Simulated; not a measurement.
**Run report: Ga12H7N12Cl3, geometry relaxation (part 2 of 3)**

The same run, continued: Ga12H7N12Cl3 (slab, 34 atoms in the cell); DFT PBE+D3(BJ), scalar-relativistic, plane waves, PAW, no spin polarisation; cutoff 420 eV, 3×3×1 k-mesh, Gaussian smearing of 0.05 eV. The structure derives from an entry of the Crystallography Open Database. The input holds or restrains some coordinates. Forces given for the steps count only the free coordinates. It belongs to a series of runs on one base structure; here: 1 HCl a cell, inverted, over a bridge Cl-Cl site.

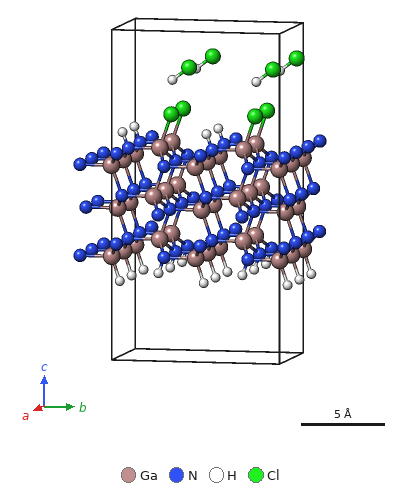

Figure 1. The geometry at step 13 of the log (ball-and-stick view of the 1 × 2 repeat of the cell, with the vacuum cut short, seen slightly off an axis; bonded neighbours outside the cell are drawn too).

What the program printed, continued:
```
relax step   4: F+E_penalty+E_count = -53374.43015004 eV  Δ(F+E_penalty+E_count) = -4.226e-3 eV  max|allowed force component| = 9.906e-2 eV/Å  Δτ_max = 0.2000 Å  (6 SCF iters, dr2 threshold 1.70e-5 eV, accepted)
SCF 5 converged in 6 iterations: F = -53374.434886 eV  dr2 = 7.80e-7
relax step   5: F+E_penalty+E_count = -53374.43488556 eV  Δ(F+E_penalty+E_count) = -4.736e-3 eV  max|allowed force component| = 8.062e-2 eV/Å  Δτ_max = 0.1676 Å  (6 SCF iters, dr2 threshold 2.76e-6 eV, accepted)
SCF 6 converged in 7 iterations: F = -53374.431360 eV  dr2 = 5.12e-8
relax step   6: F+E_penalty+E_count = -53374.43135982 eV  Δ(F+E_penalty+E_count) = +3.526e-3 eV  max|allowed force component| = 3.894e-1 eV/Å  Δτ_max = 0.1442 Å  (7 SCF iters, dr2 threshold 1.83e-6 eV, rejected (line search))
SCF 7 converged in 9 iterations: F = -53374.436409 eV  dr2 = 9.99e-10
relax step   7: F+E_penalty+E_count = -53374.43640880 eV  Δ(F+E_penalty+E_count) = -1.523e-3 eV  max|allowed force component| = 2.940e-2 eV/Å  Δτ_max = 0.0721 Å  (9 SCF iters, accepted)
SCF 8 converged in 7 iterations: F = -53374.438132 eV  dr2 = 2.44e-8
relax step   8: F+E_penalty+E_count = -53374.43813248 eV  Δ(F+E_penalty+E_count) = -1.724e-3 eV  max|allowed force component| = 3.413e-2 eV/Å  Δτ_max = 0.0998 Å  (7 SCF iters, accepted)
SCF 9 converged in 9 iterations: F = -53374.440490 eV  dr2 = 6.76e-10
relax step   9: F+E_penalty+E_count = -53374.44049001 eV  Δ(F+E_penalty+E_count) = -2.358e-3 eV  max|allowed force component| = 8.600e-2 eV/Å  Δτ_max = 0.1445 Å  (9 SCF iters, accepted)
SCF 10 converged in 7 iterations: F = -53374.443804 eV  dr2 = 5.68e-8
relax step  10: F+E_penalty+E_count = -53374.44380393 eV  Δ(F+E_penalty+E_count) = -3.314e-3 eV  max|allowed force component| = 1.342e-1 eV/Å  Δτ_max = 0.1938 Å  (7 SCF iters, dr2 threshold 7.40e-6 eV, accepted)
SCF 11 converged in 5 iterations: F = -53374.448358 eV  dr2 = 9.25e-6
relax step  11: F+E_penalty+E_count = -53374.44835848 eV  Δ(F+E_penalty+E_count) = -4.555e-3 eV  max|allowed force component| = 1.085e-1 eV/Å  Δτ_max = 0.1988 Å  (5 SCF iters, dr2 threshold 1.80e-5 eV, accepted)
SCF 12 converged in 7 iterations: F = -53374.452752 eV  dr2 = 4.27e-8
relax step  12: F+E_penalty+E_count = -53374.45275212 eV  Δ(F+E_penalty+E_count) = -4.394e-3 eV  max|allowed force component| = 7.400e-2 eV/Å  Δτ_max = 0.1945 Å  (7 SCF iters, dr2 threshold 7.69e-6 eV, accepted)
SCF 13 converged in 6 iterations: F = -53374.458010 eV  dr2 = 1.69e-6
relax step  13: F+E_penalty+E_count = -53374.45800980 eV  Δ(F+E_penalty+E_count) = -5.258e-3 eV  max|allowed force component| = 6.613e-2 eV/Å  Δτ_max = 0.1949 Å  (6 SCF iters, dr2 threshold 2.55e-6 eV, accepted)
SCF 14 converged in 6 iterations: F = -53374.464590 eV  dr2 = 1.85e-6
relax step  14: F+E_penalty+E_count = -53374.46458973 eV  Δ(F+E_penalty+E_count) = -6.580e-3 eV  max|allowed force component| = 3.631e-2 eV/Å  Δτ_max = 0.1940 Å  (6 SCF iters, dr2 threshold 2.03e-6 eV, accepted)
SCF 15 converged in 3 iterations: F = -53374.464591 eV  dr2 = 6.71e-8
relax step  15: F+E_penalty+E_count = -53374.46459106 eV  Δ(F+E_penalty+E_count) = -1.330e-6 eV  max|allowed force component| = 3.630e-2 eV/Å  Δτ_max = 0.0000 Å  (3 SCF iters, accepted)
SCF 16 converged in 7 iterations: F = -53374.471363 eV  dr2 = 2.45e-8
relax step  16: F+E_penalty+E_count = -53374.47136338 eV  Δ(F+E_penalty+E_count) = -6.772e-3 eV  max|allowed force component| = 7.883e-2 eV/Å  Δτ_max = 0.1993 Å  (7 SCF iters, accepted)
SCF 17 converged in 6 iterations: F = -53374.479683 eV  dr2 = 4.62e-7
relax step  17: F+E_penalty+E_count = -53374.47968258 eV  Δ(F+E_penalty+E_count) = -8.319e-3 eV  max|allowed force component| = 6.689e-2 eV/Å  Δτ_max = 0.1950 Å  (6 SCF iters, dr2 threshold 6.21e-6 eV, accepted)
SCF 18 converged in 6 iterations: F = -53374.488390 eV  dr2 = 5.39e-7
relax step  18: F+E_penalty+E_count = -53374.48839037 eV  Δ(F+E_penalty+E_count) = -8.708e-3 eV  max|allowed force component| = 8.964e-2 eV/Å  Δτ_max = 0.1950 Å  (6 SCF iters, dr2 threshold 3.22e-6 eV, accepted)
SCF 19 converged in 6 iterations: F = -53374.497227 eV  dr2 = 3.54e-7
relax step  19: F+E_penalty+E_count = -53374.49722748 eV  Δ(F+E_penalty+E_count) = -8.837e-3 eV  max|allowed force component| = 8.472e-2 eV/Å  Δτ_max = 0.1950 Å  (6 SCF iters, dr2 threshold 5.79e-6 eV, accepted)
SCF 20 converged in 6 iterations: F = -53374.505542 eV  dr2 = 2.03e-7
relax step  20: F+E_penalty+E_count = -53374.50554243 eV  Δ(F+E_penalty+E_count) = -8.315e-3 eV  max|allowed force component| = 5.418e-2 eV/Å  Δτ_max = 0.1963 Å  (6 SCF iters, dr2 threshold 6.41e-6 eV, accepted)
SCF iter   1: F=—  HF=-53374.510669 eV  |F-HF|=—  |Δ(HF+E_count)|=         —  Δρ=3.79e-3  dr2=4.91e-2  ethr=2.18e-4  p=-0.367 e·Å  D=-6.82e-2 V/Å  ΔV_dip=2.00 eV  dr2_dipole=1.57e-5  V_vac-E_F(+/−)=6.27/4.27 eV  ⟨swp⟩=3.2  Hψ=1867  notcnv=0  defer=98
efield: sawtooth ramp at fractional position 0.9783 (handed on by an earlier solve), width 0.0400; the density the first Hamiltonian is built on has a dipole p = -0.367 e·Å; the dipole correction subtracts the counter field D = -6.82e-2 V/Å, which shifts the + side's vacuum level by +2.00 eV against the − side's; the planar-averaged density in the ramp window peaks in size at 3.8e-6 e/Å³
preconditioner: auto → Resta (q_TF=auto, 2.166 Å⁻¹)  ε∞=2.3  [insulator: Δε(μ)=2.120 eV  Ē_g=16.183 eV  σ=0.050 eV  W_gap=1.00  n_scr=166 (ndim 8)  ℏωp=18.6 eV  f_vac=0.579  D(μ)=0.00/eV (n_scr^D=0)  ε∞_Penn≈2.3  vacuum switching on, ρ_ref=1.9e-2 e/Å³]
SCF iter   2: F=—  HF=-53374.510164 eV  |F-HF|=—  |Δ(HF+E_count)|=   5.05e-4  Δρ=1.95e-3  dr2=1.23e-2  ethr=2.01e-5  p=-0.363 e·Å  D=-6.73e-2 V/Å  ΔV_dip=1.97 eV  dr2_dipole=2.75e-7  V_vac-E_F(+/−)=6.25/4.28 eV  ⟨swp⟩=2.0  Hψ=1144  notcnv=0  defer=98
SCF iter   3: F=—  HF=-53374.511861 eV  |F-HF|=—  |Δ(HF+E_count)|=   1.70e-3  Δρ=1.63e-4  dr2=2.46e-4  ethr=5.06e-6  p=-0.362 e·Å  D=-6.72e-2 V/Å  ΔV_dip=1.97 eV  dr2_dipole=1.01e-6  V_vac-E_F(+/−)=6.24/4.27 eV  ⟨swp⟩=2.0  Hψ=939  notcnv=0  defer=98
SCF iter   4: F=—  HF=-53374.511844 eV  |F-HF|=—  |Δ(HF+E_count)|=   1.71e-5  Δρ=5.41e-5  dr2=2.28e-5  ethr=1.01e-7  p=-0.361 e·Å  D=-6.71e-2 V/Å  ΔV_dip=1.96 eV  dr2_dipole=7.39e-7  V_vac-E_F(+/−)=6.24/4.28 eV  ⟨swp⟩=3.0  Hψ=1077  notcnv=0  defer=98
SCF iter   5: F=—  HF=-53374.511593 eV  |F-HF|=—  |Δ(HF+E_count)|=   2.51e-4  Δρ=3.38e-5  dr2=1.42e-5  ethr=9.33e-9  p=-0.362 e·Å  D=-6.73e-2 V/Å  ΔV_dip=1.97 eV  dr2_dipole=2.74e-7  V_vac-E_F(+/−)=6.24/4.27 eV  ⟨swp⟩=2.2  Hψ=996  notcnv=0  defer=98
SCF iter   6: F=—  HF=-53374.511591 eV  |F-HF|=—  |Δ(HF+E_count)|=   2.10e-6  Δρ=5.62e-6  dr2=3.13e-7  ethr=5.82e-9  p=-0.362 e·Å  D=-6.73e-2 V/Å  ΔV_dip=1.97 eV  dr2_dipole=7.38e-9  V_vac-E_F(+/−)=6.24/4.28 eV  ⟨swp⟩=2.0  Hψ=977  notcnv=0  defer=98
SCF iter   7: F=-53374.511591 eV  HF=-53374.511591 eV  |F-HF|=3.77e-8  |Δ(HF+E_count)|=   9.97e-8  Δρ=2.48e-6  dr2=4.91e-8  ethr=4.10e-11  p=-0.362 e·Å  D=-6.73e-2 V/Å  ΔV_dip=1.97 eV  dr2_dipole=1.34e-9  V_vac-E_F(+/−)=6.24/4.28 eV  ⟨swp⟩=20.8  Hψ=5959  notcnv=0
SCF 21 converged in 7 iterations: F = -53374.511591 eV  dr2 = 4.91e-8
relax step  21: F+E_penalty+E_count = -53374.51159149 eV  Δ(F+E_penalty+E_count) = -6.049e-3 eV  max|allowed force component| = 1.829e-2 eV/Å  Δτ_max = 0.1945 Å  (7 SCF iters, accepted)
WARN: The output density's exchange-correlation potential varies sharply where the density is thin. Do not read a vacuum level from v_tot or v_xc, or from such a field of the output density. On a cell that repeats whose density bears no net charge and no dipole along the vacuum's axis use v_es (v_loc + v_h of the components); under efield.dipole_correction with no amplitude use v_es + v_field, which holds any external_charges[].barrier, or the levels of the report's work_function block, which leave it out; under a non-zero efield.amplitude the vacuum is tilted and has no level; on a cell that repeats and bears such a dipole with no correction it is tilted too, and efield.dipole_correction with no amplitude gives each side of its ramp a level where efield: is served; in a cell that repeats whose density bears a net charge (total_charge, or a fill off its count) it is curved and has none; of a slab under crystal.periodic whose density bears no net charge use v_es, which has a level on each side, short of where the two are joined; of another it falls or rises all the way out and has none; of a slab beside external_charges read slab_vacuum_level instead, which it has where they leave it neutral. The grid or the basis barely resolves most such structure, and the values can differ between equally converged runs; as a rule a tighter scf.convergence.dr2_threshold does not remove it. Where the density itself ripples (under the LDA too) a higher basis.ecutwfc lessens it. The files hold the spikes' plane waves up to the density's cutoff. Files: v_tot_of_output_density and the like, and their columns of v_z.tsv (output.write_potential); v_xc_of_output_density and the like, and their columns of v_comp_z.tsv (output.write_potential_components). Measured: with its Gaussian average of σ = 0.25 Å subtracted twice, the exchange-correlation potential is over 0.1 eV at 1191 of the grid points where the equally averaged density (valence and model cores) is under 1e-3 e/Å³, and 1.09 eV at the most among them, at an averaged density of 6.0e-4 e/Å³. The input density's (outcome.potential() and, of a run that writes arrays, v_tot and v_xc) is over 0.1 eV, so measured, at 1195 points of its own thin density, 1.09 eV at the most. See output.write_potential in the manual, Limitations
SCF converged after 7 iterations
Free energy (F): -53374.511591 eV
Harris-Foulkes:  -53374.511591 eV  (|F-HF|=3.77e-8)
Internal energy: -53374.511591 eV  (E = F + TS)
E sigma→0 (E₀):  -53374.511591 eV
Fermi energy:    0.183816 eV
Dipole field:    D = -0.067273 V/Å  (p = -0.362279 e·Å, saw-weighted, corrected)
Work function:   Φ+ = 6.2441 eV   Φ− = 4.2754 eV
Levels:          The Fermi level and band energies are counted from a zero that moves with the ramp; work functions are not
--- Per-component energies (eV) ---
  E_band       = -2645.860339
  E_kinetic    = 3542.933701
  E_local      = -370157.398725  (includes V_loc(G=0)·N_el)
  E_nonlocal   = 5787.196258
  E_hartree    = 182748.601464
  E_xc         = -1925.935480
  E_vxc        = -2051.197993  (∫ρ·V_xc dr)
  E_paw        = -27425.128029  (= ΣΔE_a)
  E_vpaw       = -5242.101452  (= ΣTr[D̂ρ^β])
  E_aug_tail   = -0.007700  (compensation charges beyond the density's cutoff)
  E_efield     = 0.012186  (sawtooth field / dipole correction)
  E_vefield    = -22.521702  (∫n·V_field dr)
  E_ewald      = 154060.831877
  E_disp       = -5.617143  (pairwise vdW)
  E_smearing   = -0.000000  (= −TS)
  E_closure    = 0.000000  (closes the sum)
  Σ components = -53374.511591   (vs F -53374.511591, Δ=0.00e0)
--- Forces (eV/Å), atoms counted from 1 ---
  atom   1  Ga     0.00000000     0.58802355    -0.94687917
  atom   2  Ga     0.00000000     0.58794898    -0.94681331
  atom   3  N     -0.00000000    -0.04892448     0.53764578
  atom   4  N     -0.00000000    -0.04889065     0.53745114
  atom   5  Ga     0.00000313    -0.51931966    -0.00593615
  atom   6  Ga    -0.00000313    -0.51931966    -0.00593615
  atom   7  N     -0.00024300    -0.13987717     0.64001975
  atom   8  N      0.00024300    -0.13987717     0.64001975
  atom   9  Ga    -0.00233248     0.16675892    -0.00872894
  atom  10  Ga     0.00233248     0.16675892    -0.00872894
  atom  11  N     -0.00037105    -0.05954653    -0.19553711
  atom  12  N      0.00037105    -0.05954653    -0.19553711
  atom  13  Ga     0.00000000    -0.00027944    -0.00452254
  atom  14  Ga     0.00000000     0.00164213    -0.00206089
  atom  15  N      0.00000000     0.00219731     0.00236684
  atom  16  N      0.00000000     0.00190473     0.00275594
  atom  17  Ga     0.00000000     0.00343897     0.00057850
  atom  18  Ga     0.00000000     0.00211017     0.00064675
  atom  19  N      0.00000000    -0.00351874     0.00673169
  atom  20  N      0.00000000    -0.00512989     0.00049948
  atom  21  Ga    -0.01068260     0.00362814    -0.00438942
  atom  22  Ga     0.01068260     0.00362814    -0.00438942
  atom  23  N     -0.00067655    -0.00461284    -0.00167884
  atom  24  N      0.00067655    -0.00461284    -0.00167884
  atom  25  H     -0.00000000    -0.00000197     0.00001287
  atom  26  H     -0.00000000    -0.00000050     0.00001526
  atom  27  H      0.00000000     0.00001180     0.00009057
  atom  28  H      0.00000000     0.00002154     0.00002178
  atom  29  Cl     0.00314244     0.01077237    -0.00522565
  atom  30  Cl    -0.00314244     0.01077237    -0.00522565
  atom  31  H      0.00004605     0.00243321    -0.00076559
  atom  32  H     -0.00004605     0.00243321    -0.00076559
  atom  33  Cl    -0.00000000    -0.00854633    -0.01828930
  atom  34  H      0.00000000     0.00750465    -0.00560164
  max |Σ_I F_I| component: 1.66e-4 eV/Å
--- Band table (eV) ---
  k-point 0: bands = ["-17.4518", "-17.3206", "-17.0175", "-16.8976", "-16.8330", "-16.4676", "-16.4481", "-16.4452", "-16.3826", "-16.3300", "-16.2981", "-16.2032", "-15.6172", "-15.3701", "-15.0709", "-14.9430", "-14.9003", "-14.8954", "-14.8924", "-14.8864", "-14.8748", "-14.8669", "-14.8608", "-14.8564", "-14.8501", "-14.8454", "-14.8091", "-14.8064", "-14.8025", "-14.7945", "-14.7657", "-14.7586", "-14.7552", "-14.7491", "-14.7311", "-14.7209", "-14.7071", "-14.7042", "-14.6939", "-14.6927", "-14.6758", "-14.6715", "-14.6706", "-14.6624", "-14.6482", "-14.6464", "-14.6429", "-14.6218", "-14.6204", "-14.5958", "-14.5795", "-14.5776", "-14.5688", "-14.5613", "-14.5343", "-14.5233", "-14.4928", "-14.3875", "-14.3591", "-14.3284", "-14.3084", "-14.2568", "-14.2487", "-14.2476", "-14.1243", "-14.0022", "-13.8819", "-13.6763", "-13.4958", "-13.4399", "-13.4242", "-13.0943", "-13.0542", "-12.7106", "-12.6382", "-8.1882", "-7.9324", "-7.8595", "-7.8513", "-7.6131", "-7.5622", "-7.2729", "-7.2707", "-7.1268", "-6.5835", "-6.5825", "-6.0786", "-5.9950", "-5.7935", "-5.6333", "-5.6112", "-5.5541", "-5.5232", "-5.1894", "-5.1797", "-4.6527", "-4.6334", "-4.5276", "-4.0103", "-3.9462", "-3.6068", "-3.5938", "-3.4632", "-3.4273", "-3.4205", "-3.3879", "-2.9766", "-2.9330", "-2.8608", "-2.8165", "-2.7687", "-2.4197", "-2.2722", "-2.1777", "-2.0918", "-1.9521", "-1.9446", "-1.8949", "-1.8077", "-1.6734", "-1.6164", "-0.8793", "1.2452", "2.6765", "2.9737", "3.6529", "3.6867", "3.8522", "3.8626", "4.1599", "4.1979", "4.3446", "4.4029", "4.5371", "4.6037", "4.7363", "4.8483", "4.9661", "5.1596", "5.3180", "5.3784", "5.6382", "5.7268", "6.0349", "6.0546", "6.2494", "6.2690", "6.3875", "6.5518", "6.6034", "6.8940", "7.0425", "7.0671", "7.1402", "7.1645", "7.3880"]
  k-point 1: bands = ["-17.3079", "-17.1807", "-16.9878", "-16.8551", "-16.7153", "-16.4991", "-16.4157", "-16.3920", "-16.3737", "-16.3097", "-16.2954", "-16.1745", "-15.6098", "-15.3664", "-15.0691", "-14.9421", "-14.9055", "-14.8896", "-14.8882", "-14.8680", "-14.8633", "-14.8626", "-14.8604", "-14.8377", "-14.8322", "-14.8259", "-14.8184", "-14.8132", "-14.8080", "-14.8040", "-14.7942", "-14.7794", "-14.7759", "-14.7565", "-14.7392", "-14.7223", "-14.7112", "-14.7091", "-14.6963", "-14.6908", "-14.6728", "-14.6712", "-14.6502", "-14.6477", "-14.6435", "-14.6271", "-14.6168", "-14.6153", "-14.6089", "-14.5986", "-14.5977", "-14.5925", "-14.5873", "-14.5523", "-14.5394", "-14.5229", "-14.4167", "-14.3930", "-14.3717", "-14.3330", "-14.3142", "-14.2703", "-14.2549", "-14.2498", "-14.1660", "-14.0473", "-13.9165", "-13.8836", "-13.8008", "-13.4755", "-13.4394", "-13.3559", "-13.3177", "-12.9586", "-12.8538", "-8.3147", "-8.0562", "-8.0281", "-7.9904", "-7.6095", "-7.5676", "-7.3345", "-7.3175", "-7.0735", "-6.9348", "-6.5439", "-6.5281", "-6.2791", "-5.8375", "-5.6698", "-4.7382", "-4.6967", "-4.6570", "-4.3790", "-4.2101", "-4.1932", "-4.1100", "-3.9315", "-3.8851", "-3.6088", "-3.5893", "-3.5515", "-3.4410", "-3.2935", "-3.1792", "-3.1775", "-3.0212", "-2.9629", "-2.8530", "-2.8302", "-2.7278", "-2.7048", "-2.6063", "-2.4762", "-2.4259", "-2.2893", "-2.2760", "-1.9766", "-1.9098", "-1.8441", "-1.7916", "-0.8787", "2.3680", "2.6800", "2.9576", "3.1363", "3.2464", "3.2813", "3.6769", "3.8804", "3.9310", "3.9533", "4.2951", "4.5342", "4.6802", "4.9041", "5.3110", "5.3576", "5.6766", "5.7517", "5.7572", "5.8837", "6.0501", "6.1502", "6.1991", "6.4297", "6.4572", "6.5069", "6.6520", "6.7644", "6.7888", "6.7999", "6.8437", "6.9412", "7.0381", "7.2248"]
```

Timing: the PBE+D3(BJ) relaxation behind this (34 atoms in its input) took 3.9 min of wall time on 4 threads of AMD EPYC 9R45 (Zen 5), with a peak memory of 2.7 GiB. The command was `dft run input.yaml --threads 4 --pin off --max-ram 10240MiB --backend cpu --events-out ev --progress --plain --runs-dir out`. The host was shared, so the time is rough. The program was a development build.
